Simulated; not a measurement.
# Run report: Hf2CN, single-point calculation

Hf2CN (4 atoms in the cell), computed with DFT, PBE, plane waves, PAW, spin-orbit coupling.

The structure derives from a Materials Project entry.

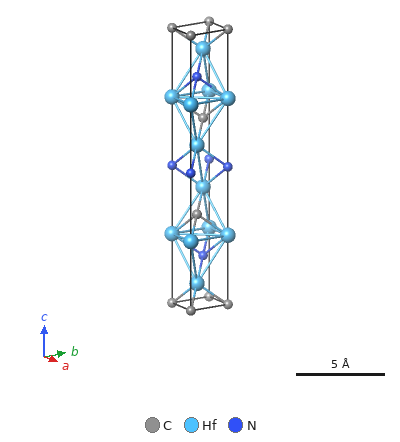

*The structure as given in the input (ball-and-stick view of the cell 3 times as large as that of the calculation, set on its symmetry axes, seen slightly off an axis).*

Near neighbours in the crystal (not all of them lie inside the picture): C has 6 Hf at 2.28 Å; Hf has 3 C at 2.28 Å, 12 Hf at 3.20 to 3.27 Å and 3 N at 2.30 Å; N has 6 Hf at 2.30 Å.

## Input
```yaml
crystal:
  lattice:
    - [1.617677142564, 0.933966333721, 5.2826896714]
    - [-1.617677142564, 0.933966333721, 5.2826896714]
    - [0.0, -1.867932667442, 5.2826896714]
  atoms:
    - { symbol: C, position: [0.0, 0.0, 0.0] }
    - { symbol: Hf, position: [0.74864468, 0.74864468, 0.74864468] }
    - { symbol: Hf, position: [0.25135532, 0.25135532, 0.25135532] }
    - { symbol: "N", position: [0.5, 0.5, 0.5] }
basis:
  ecutwfc: "18.4 Ry"
  ecutrho_ratio: 4
kpoints:
  mp_grid: { grid: [10, 10, 10], shift: [0.5, 0.5, 0.5] }
hamiltonian:
  xc: pbe
scf:
  occupations: { method: gaussian, width: 0.05 }
  mixing: { algorithm: anderson, beta: 0.3, ndim: 4 }
output:
  forces: true
  stress: true
magnetization:
  noncollinear: true
  spin_orbit: true
```

Run on 8 threads of Arm Neoverse V1, 24 GiB of memory available, shared host.

Launch command:
```bash
dft run input.yaml --threads 8 --pin off --max-ram 15360MiB --backend cpu --events-out ev --progress --plain --runs-dir out
```

## What the program printed
```
Warning: basis.ecutwfc = 250.34475346308957 eV is below the records' recommended 420 eV, and the density's cutoff is lower with it unless basis.ecutrho_ratio is high enough to keep the records' density cutoff: compare with a run at a higher cutoff
Warning: basis.ecutrho_ratio = 4 (ecutrho = 1001.3790138523583 eV) is below the records' recommended 1680 eV
basis.fft_grid_basis auto: the FFT boxes are laid along the combinations [[1, 0, -1], [0, 1, -1], [0, 0, 1]] of the cell's own vectors, 3.235, 3.235 and 5.603 Å long. The dense box has 18×18×30 points. Along the cell's own vectors, as sized, it would have 30×30×30, 2.78 times as many. Of the 12 symmetry operations that the crystal satisfies within crystal.symmetry.tolerance (time reversal apart; of a slab, those that keep its plane) the dense box along the cell's own vectors carries 12, and the one as laid loses 8 of those. basis.fft_grid_basis: typed keeps the cell's own vectors: state it where this run's energies or levels are differenced outside the engine with another run's, or held beside a run that keeps those vectors.
Engine: dft, aarch64-unknown-linux-gnu
Pseudopotentials: kind: paw_fr
Pseudopotential: C, paw_fr, valence charge 4, recommended cutoff 420 eV (normal), C.paw#standard-fr
Pseudopotential: Hf, paw_fr, valence charge 26, recommended cutoff 420 eV (normal), Hf.paw#standard-fr
Pseudopotential: N, paw_fr, valence charge 5, recommended cutoff 420 eV (normal), N.paw#standard-fr
Functional definition: PBE
  parameter kappa = 0.804
  parameter beta = 0.06672455060314922
  exchange = pbe_x(kappa = kappa, mu = beta*pi^2/3)
  correlation = pbe_c(beta = beta)
non-collinear run that drives no moment, with spin-orbit: no starting moment large enough to seed its density (crystal.atoms[].spin), no starting occupations that ask for one, no magnetisation constraint and no magnetic field, so the semilocal B_xc is pinned to zero
Crystal: 4 atoms, lattice volume = 47.888 Å³
Basis set: ecut = 250.34475346308957 eV, 409 PW (Γ), FFT grids on a1−a3, a2−a3, a3, exchange–correlation on 36×36×60 points (8 copies of the dense FFT grid, shifted against one another)
Bands: 74, of which v1, the nominal top of the filled ones, is band 61 counted from 1 (60 counted from 0)
Symmetry: 12 space group operations + 12 with time reversal
Magnetic group: BNS 166.98 (UNI 1328), of the structure as read, at distance tolerance 3.6e-5 Å
k-points: 110 of 1000
Projection manifold: j_resolved (fully-relativistic pseudo-atomic orbitals)
Non-local potential: C, projectors of the file, l = 0: 2, l = 1: 4, l = 2: 2
Non-local potential: Hf, projectors of the file, l = 0: 3, l = 1: 4, l = 2: 4, l = 3: 6
Non-local potential: N, projectors of the file, l = 0: 2, l = 1: 4, l = 2: 2
PAW form: soft (Blöchl's): semilocal exchange-correlation on the pseudo side does not see the compensation charge
PAW one-centre angular grid: C, 110 points (default); XC on 64 Gauss nodes
PAW one-centre angular grid: Hf, 590 points (default); XC on 64 Gauss nodes
PAW one-centre angular grid: N, 110 points (default); XC on 64 Gauss nodes
Initial density: superposition of atomic densities (chi_scale 0.1, normalization cell, long waves kept (reshape's long-wave potential 0.05 eV rms))
Initial wavefunctions: pseudopotential atomic-orbital guess
Functional: x = pbe(κ = 0.804, μ = 0.2195149727645171), c = pbe(β = 0.06672455060314922)
SCF iter   1: F=—  HF=-32119.511696 eV  |F-HF|=—  |Δ(HF+E_count)|=         —  Δρ=1.00e-1  dr2=9.36e0  dr2_m=0.00e0 (ungated)  ethr=3.10e-3  |M|=0.00e0 ∫|m|=0.00e0 μB  |m|>n=0.0e0 m-floor=0.0e0 τ_xc=0.0e0  β_m=0.30  ⟨swp⟩=5.0  Hψ=15483  notcnv=0  defer=26
preconditioner: auto → Kerker (q_TF=auto, 2.841 Å⁻¹)  [metal: Δε(μ)=0.032 eV  Ē_g=17.788 eV  σ=0.050 eV  W_gap=0.33  n_scr=22 (ndim 4)  ℏωp=40.5 eV  f_vac=0.000  D(μ)=0.79/eV (n_scr^D=2)]
spin=Noncollinear: Kerker preconditioning applied to the charge; magnetization (m_x, m_y, m_z) channels mix plain (no charge-response kernel on spin).
SCF iter   2: F=—  HF=-32118.094647 eV  |F-HF|=—  |Δ(HF+E_count)|=    1.42e0  Δρ=6.45e-2  dr2=4.52e0  dr2_m=0.00e0 (ungated)  ethr=3.10e-3  |M|=0.00e0 ∫|m|=0.00e0 μB  |m|>n=0.0e0 m-floor=0.0e0 τ_xc=0.0e0  β_m=0.30  ⟨swp⟩=3.0  Hψ=7550  notcnv=0  defer=746  κ⁻¹=1.0e0(r=1)
preconditioner: auto → Resta (q_TF=auto, 2.841 Å⁻¹)  ε∞=5.9  [insulator: Δε(μ)=0.066 eV  Ē_g=18.374 eV  σ=0.050 eV  W_gap=0.59  n_scr=22 (ndim 4)  ℏωp=40.5 eV  f_vac=0.000  D(μ)=0.63/eV (n_scr^D=2)  ε∞_Penn≈5.9]
spin=Noncollinear: Resta preconditioning applied to the charge; magnetization (m_x, m_y, m_z) channels mix plain (no charge-response kernel on spin).
SCF iter   3: F=—  HF=-32117.161465 eV  |F-HF|=—  |Δ(HF+E_count)|=   9.33e-1  Δρ=2.80e-2  dr2=4.68e-1  dr2_m=0.00e0 (ungated)  ethr=3.10e-3  |M|=0.00e0 ∫|m|=0.00e0 μB  |m|>n=0.0e0 m-floor=0.0e0 τ_xc=0.0e0  β_m=0.30  ⟨swp⟩=2.9  Hψ=7779  notcnv=0  defer=742  κ⁻¹=5.1e-4(r=2)
SCF iter   4: F=—  HF=-32117.028163 eV  |F-HF|=—  |Δ(HF+E_count)|=   1.33e-1  Δρ=6.23e-3  dr2=2.63e-2  dr2_m=0.00e0 (ungated)  ethr=7.68e-4  |M|=0.00e0 ∫|m|=0.00e0 μB  |m|>n=0.0e0 m-floor=0.0e0 τ_xc=0.0e0  β_m=0.30  ⟨swp⟩=2.2  Hψ=7468  notcnv=0  defer=734  κ⁻¹=1.3e-5(r=3)
SCF iter   5: F=—  HF=-32117.018290 eV  |F-HF|=—  |Δ(HF+E_count)|=   9.87e-3  Δρ=4.15e-3  dr2=4.52e-3  dr2_m=0.00e0 (ungated)  ethr=4.30e-5  |M|=0.00e0 ∫|m|=0.00e0 μB  |m|>n=0.0e0 m-floor=0.0e0 τ_xc=0.0e0  β_m=0.30  ⟨swp⟩=2.0  Hψ=5017  notcnv=0  defer=734  κ⁻¹=1.7e-4(r=3)
SCF iter   6: F=—  HF=-32117.017078 eV  |F-HF|=—  |Δ(HF+E_count)|=   1.21e-3  Δρ=9.18e-4  dr2=2.50e-4  dr2_m=0.00e0 (ungated)  ethr=7.42e-6  |M|=0.00e0 ∫|m|=0.00e0 μB  |m|>n=0.0e0 m-floor=0.0e0 τ_xc=0.0e0  β_m=0.30  ⟨swp⟩=2.0  Hψ=6869  notcnv=0  defer=734  κ⁻¹=4.8e-3(r=3)
SCF iter   7: F=—  HF=-32117.017095 eV  |F-HF|=—  |Δ(HF+E_count)|=   1.72e-5  Δρ=7.50e-4  dr2=1.14e-4  dr2_m=0.00e0 (ungated)  ethr=4.10e-7  |M|=0.00e0 ∫|m|=0.00e0 μB  |m|>n=0.0e0 m-floor=0.0e0 τ_xc=0.0e0  β_m=0.30  ⟨swp⟩=2.6  Hψ=6325  notcnv=0  defer=734  κ⁻¹=6.9e-4(r=3)
SCF iter   8: F=—  HF=-32117.017121 eV  |F-HF|=—  |Δ(HF+E_count)|=   2.55e-5  Δρ=3.75e-4  dr2=3.05e-5  dr2_m=0.00e0 (ungated)  ethr=1.87e-7  |M|=0.00e0 ∫|m|=0.00e0 μB  |m|>n=0.0e0 m-floor=0.0e0 τ_xc=0.0e0  β_m=0.30  ⟨swp⟩=2.0  Hψ=7034  notcnv=0  defer=734  κ⁻¹=2.1e-3(r=3)
SCF iter   9: F=—  HF=-32117.017123 eV  |F-HF|=—  |Δ(HF+E_count)|=   1.68e-6  Δρ=1.81e-4  dr2=7.93e-6  dr2_m=0.00e0 (ungated)  ethr=5.00e-8  |M|=0.00e0 ∫|m|=0.00e0 μB  |m|>n=0.0e0 m-floor=0.0e0 τ_xc=0.0e0  β_m=0.30  ⟨swp⟩=1.1  Hψ=3876  notcnv=0  defer=734  κ⁻¹=4.9e-3(r=3)
SCF iter  10: F=—  HF=-32117.017120 eV  |F-HF|=—  |Δ(HF+E_count)|=   2.70e-6  Δρ=5.20e-5  dr2=5.54e-7  dr2_m=0.00e0 (ungated)  ethr=1.30e-8  |M|=0.00e0 ∫|m|=0.00e0 μB  |m|>n=0.0e0 m-floor=0.0e0 τ_xc=0.0e0  β_m=0.30  ⟨swp⟩=2.0  Hψ=7061  notcnv=0  defer=734  κ⁻¹=2.6e-3(r=3)
SCF iter  11: F=—  HF=-32117.017121 eV  |F-HF|=—  |Δ(HF+E_count)|=   6.00e-7  Δρ=3.32e-5  dr2=2.49e-7  dr2_m=0.00e0 (ungated)  ethr=1.64e-10  |M|=0.00e0 ∫|m|=0.00e0 μB  |m|>n=0.0e0 m-floor=0.0e0 τ_xc=0.0e0  β_m=0.30  ⟨swp⟩=3.0  Hψ=11227  notcnv=0  κ⁻¹=1.5e-3(r=3)
SCF iter  12: F=—  HF=-32117.017121 eV  |F-HF|=—  |Δ(HF+E_count)|=   4.89e-7  Δρ=1.58e-5  dr2=6.68e-8  dr2_m=0.00e0 (ungated)  ethr=1.64e-10  |M|=0.00e0 ∫|m|=0.00e0 μB  |m|>n=0.0e0 m-floor=0.0e0 τ_xc=0.0e0  β_m=0.30  ⟨swp⟩=1.6  Hψ=11659  notcnv=0  κ⁻¹=8.4e-4(r=3)
SCF iter  13: F=-32117.017121 eV  HF=-32117.017121 eV  |F-HF|=2.47e-8  |Δ(HF+E_count)|=   1.01e-7  Δρ=1.16e-5  dr2=3.23e-8  dr2_m=0.00e0 (ungated)  ethr=1.10e-10  |M|=0.00e0 ∫|m|=0.00e0 μB  |m|>n=0.0e0 m-floor=0.0e0 τ_xc=0.0e0  ⟨swp⟩=3.0  Hψ=11218  notcnv=0
SCF 1 converged in 13 iterations: F = -32117.017121 eV  dr2 = 3.23e-8
  greatest PAW one-centre occupation: 0.998 electrons in one spin orbital (limit 2), on the Hf atom at site 2 (counted from 0), in its partial waves of l = 0
```

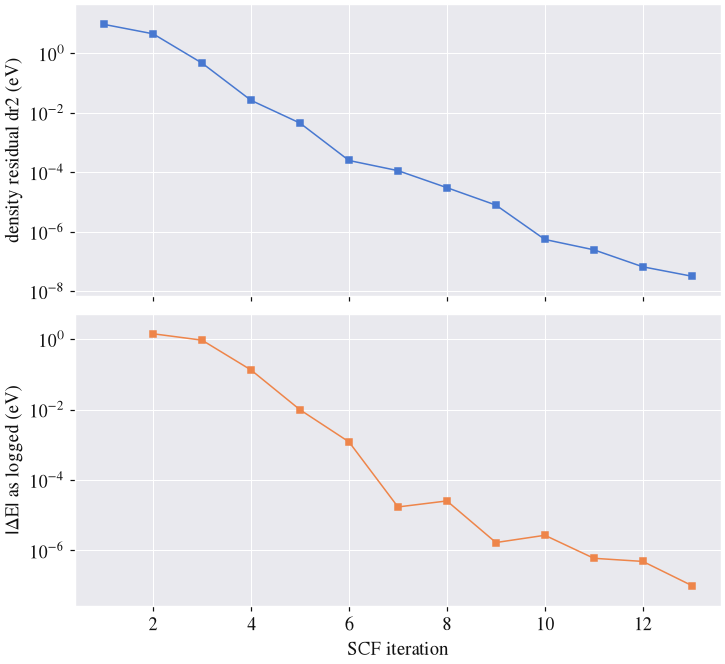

*Convergence of the self-consistent field: density residual dr2 and size of the energy change against the SCF iteration.*

The residual falls at every step.

```
SCF converged after 13 iterations
Stability not checked: this state was not tested for a lower state beside it, because the mixer in use, unlike msr1, does not test its closes by its own steps (another_mixer; see scf.mixing.algorithm and scf.lower_state_search)
Magnetization: |M| = 0.0000 μB,  M = (+0.0000, +0.0000, +0.0000) μB
Absolute magnetization: 0.0000 μB (∫|m|)
  site 0: m = (+0.0000, +0.0000, +0.0000) μB, |m| = 0.0000 μB  (R = 0.94 Å)
  site 1: m = (+0.0000, +0.0000, +0.0000) μB, |m| = 0.0000 μB  (R = 0.94 Å)
  site 2: m = (+0.0000, +0.0000, +0.0000) μB, |m| = 0.0000 μB  (R = 0.94 Å)
  site 3: m = (+0.0000, +0.0000, +0.0000) μB, |m| = 0.0000 μB  (R = 0.95 Å)
Free energy (F): -32117.017121 eV
Harris-Foulkes:  -32117.017121 eV  (|F-HF|=2.47e-8)
Internal energy: -32117.015832 eV  (E = F + TS)
E sigma→0 (E₀):  -32117.016477 eV
Entropy (-TS):   -0.001289 eV (-0.322 meV/atom)
Fermi energy:    22.240260 eV
--- Per-component energies (eV) ---
  E_band       = 231.318664
  E_kinetic    = 1080.270097
  E_local      = -9690.155344  (includes V_loc(G=0)·N_el)
  E_nonlocal   = -2357.863843
  E_hartree    = 4600.776386
  E_xc         = -713.380698
  E_vxc        = -675.980630  (∫ρ·V_xc dr)
  E_paw        = -14184.198924  (= ΣΔE_a)
  E_vpaw       = 2673.496560  (= ΣTr[D̂ρ^β])
  E_aug_tail   = 0.001310  (compensation charges beyond the density's cutoff)
  E_ewald      = -10852.464815
  E_smearing   = -0.001289  (= −TS)
  E_closure    = -0.000000  (closes the sum)
  Σ components = -32117.017121   (vs F -32117.017121, Δ=0.00e0)
--- Forces (eV/Å), atoms counted from 1 ---
  atom   1  C      0.00000000    -0.00000000     0.00000000
  atom   2  Hf     0.00000000     0.00000000     0.12267274
  atom   3  Hf     0.00000000     0.00000000    -0.12267274
  atom   4  N     -0.00000000     0.00000000     0.00000000
  max |Σ_I F_I| component: 2.63e-31 eV/Å
--- Stress (GPa, compression-positive) ---
        4.082835       0.000000       0.000000
        0.000000       4.082835      -0.000000
        0.000000      -0.000000       4.148267
  P = ⅓ Tr σ = 4.1046 GPa (41.046 kbar)
```

## Summary

```tsv
quantity	value
outcome	converged
space group (tolerance 0.01 Å)	R-3m (166)
electrons treated	61
free energy	−32117.0171 eV
Fermi energy	22.240 eV
net moment of the cell	0.00 μB
integrated absolute moment	0.00 μB
pressure	4.10 GPa
largest force (length of the vector)	0.123 eV/Å
wall time	9.1 s (CPU time 69 s)
peak memory	0.82 GiB
```

## Remarks

Settings chosen away from the usual ones: basis.ecutwfc = "18.4 Ry", kpoints.mp_grid.shift = [0.5, 0.5, 0.5], scf.mixing.algorithm = "anderson", scf.mixing.beta = 0.3, scf.mixing.ndim = 4. These settings are looser than, or depart from, a standard set-up, so the numbers are not reference values for this system. Warnings of the run: the cutoff is below the recommended one.
